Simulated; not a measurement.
System: TlCoF₃, space group Pm-3m (No. 221).

Starting cell:
```yaml
crystal:
  lattice:
    - [4.20032, 0.00000, 0.00000]
    - [0.00000, 4.20032, 0.00000]
    - [0.00000, 0.00000, 4.20032]
  atoms:
    - { symbol: Tl, position: [0.00000, 0.00000, 0.00000] }
    - { symbol: Co, position: [0.50000, 0.50000, 0.50000] }
    - { symbol: F, position: [0.00000, 0.50000, 0.50000] }
    - { symbol: F, position: [0.50000, 0.00000, 0.50000] }
    - { symbol: F, position: [0.50000, 0.50000, 0.00000] }
```

One of the inputs:
```
crystal:
  lattice:
    - [4.200322, 0.0, 0.0]
    - [0.0, 4.200322, 0.0]
    - [0.0, 0.0, 4.200322]
  atoms:
    - { symbol: Tl, position: [0.0, 0.0, 0.0] }
    - { symbol: Co, position: [0.5, 0.5, 0.5], spin: 3.0 }
    - { symbol: F, position: [0.0, 0.5, 0.5] }
    - { symbol: F, position: [0.5, 0.0, 0.5] }
    - { symbol: F, position: [0.5, 0.5, 0.0] }
basis:
  ecutwfc: 420
kpoints:
  mp_grid: { grid: [8, 8, 8] }
hamiltonian:
  xc: pbe
scf:
  occupations: { method: gaussian, width: 0.01 }
  lower_state_search: "off"
output:
  forces: true
  stress: true
  eigenvalues: true
  populations: true
magnetization:
  spin_polarized: true
relax:
  adjacent_minimum: "off"
  f_tol: 0.01
  max_steps: 60
  cell: { stress_tol: 0.05 }
```

Command:
```bash
dft run input.yaml --threads 1 --pin off --max-ram 2560MiB --backend cpu --events-out ev --progress --plain --runs-dir out
```

Calculation: several magnetic starts of one crystal ranked with cell and atoms relaxed in each order, signs over the magnetic atoms (u up, d down), a propagation vector with a half doubling the cell with reversed moments; plane-wave DFT of a periodic cell. Level: PBE.

- cell charge: 0 e
- exact exchange fraction: 0
- dispersion correction: none
- potentials: PAW default
- wave cutoff: 420 eV
- k mesh: 8x8x8
- k shift: none
- occupation rule: Gaussian
- occupation width: 0.01 eV

The k mesh is that of the cell as given; doubled cells use half as many points along the doubled vectors; key: 1 = non-magnetic; 2 = ferromagnetic; 3 = antiferromagnetic doubled q=(0 0 1/2).

Describe the result: the energy above the lowest of each magnetic start.

Among these starts the lowest is no. 3; the next, no. 2, is 4 meV/atom higher.

| magnetic start | energy above the lowest (meV/atom) | largest site moment (μB) | final order |
| --- | --- | --- | --- |
| no. 1 | 187 | 0.000 | non-magnetic |
| no. 2 | 4 | 2.589 | ferromagnetic |
| no. 3 | 0 | 2.555 | antiferromagnetic |

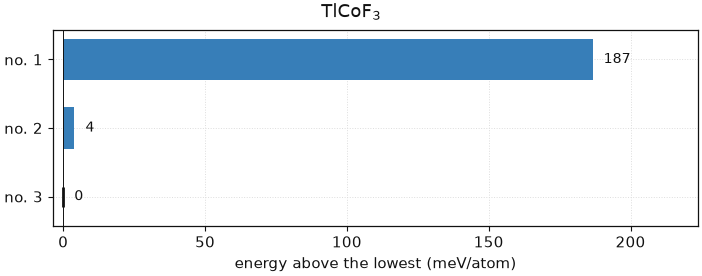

Timing: 3 timed runs behind this (PBE cell relaxation; inputs of 5 to 10 atoms) took 28 s to 3.6 min of wall time each, on one thread of Arm Neoverse V2. The hosts were shared, and the program was a development build.
